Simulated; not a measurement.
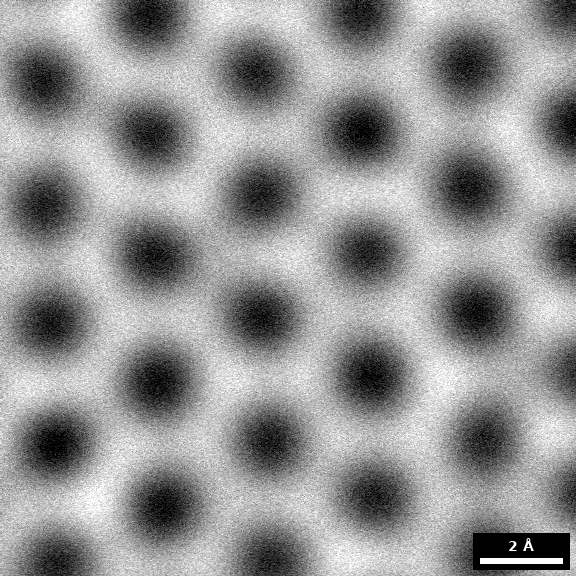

Phase-contrast TEM-like image of LaNi2 (Fd-3m, No. 227). Simulated in the weak-phase-object approximation with neutral-atom potentials: 300 kV, Cs = 0.60 mm, defocus −412 Å (negative is underfocus), defocus spread 40 Å, aperture 0.58 1/Å. Shot noise, a slight drift and the speckle of an amorphous layer were added. Structure: the input geometry of an electronic-structure calculation (not necessarily at equilibrium).

```cif
data_structure
_symmetry_space_group_name_H-M 'P 1'
_symmetry_Int_Tables_number 1
_cell_length_a 7.3870
_cell_length_b 7.3870
_cell_length_c 7.3870
_cell_angle_alpha 90.000
_cell_angle_beta 90.000
_cell_angle_gamma 90.000
_cell_volume 403.09
loop_
_atom_site_label
_atom_site_type_symbol
_atom_site_fract_x
_atom_site_fract_y
_atom_site_fract_z
_atom_site_occupancy
La1 La 0.50000 0.00000 0.50000 1
La2 La 0.25000 0.25000 0.25000 1
Ni1 Ni 0.12500 0.62500 0.12500 1
Ni2 Ni 0.12500 0.87500 0.37500 1
Ni3 Ni 0.37500 0.87500 0.12500 1
Ni4 Ni 0.37500 0.62500 0.37500 1
La3 La 0.50000 0.50000 0.00000 1
La4 La 0.25000 0.75000 0.75000 1
Ni5 Ni 0.12500 0.12500 0.62500 1
Ni6 Ni 0.12500 0.37500 0.87500 1
Ni7 Ni 0.37500 0.37500 0.62500 1
Ni8 Ni 0.37500 0.12500 0.87500 1
La5 La 0.00000 0.00000 0.00000 1
La6 La 0.75000 0.25000 0.75000 1
Ni9 Ni 0.62500 0.62500 0.62500 1
Ni10 Ni 0.62500 0.87500 0.87500 1
Ni11 Ni 0.87500 0.87500 0.62500 1
Ni12 Ni 0.87500 0.62500 0.87500 1
La7 La 0.00000 0.50000 0.50000 1
La8 La 0.75000 0.75000 0.25000 1
Ni13 Ni 0.62500 0.12500 0.12500 1
Ni14 Ni 0.62500 0.37500 0.37500 1
Ni15 Ni 0.87500 0.37500 0.12500 1
Ni16 Ni 0.87500 0.12500 0.37500 1
```

Question: Which beam direction gives this image, [111], [211], [001] or [221]? (Directions equivalent by symmetry count as one.)

Answer: [111]. The projected cells are 3.02 × 3.02 Å, 120° for [111]; 2.61 × 4.26 Å, 90° for [211]; 2.61 × 2.61 Å, 90° for [001]; 0.87 × 2.61 Å, 90° for [221], and the image repeats as the [111] one does.

Cost: the calculation behind this (6 atoms in its input) needed 8.3 s of wall time on 2 threads (processor not recorded). The program was a development build.
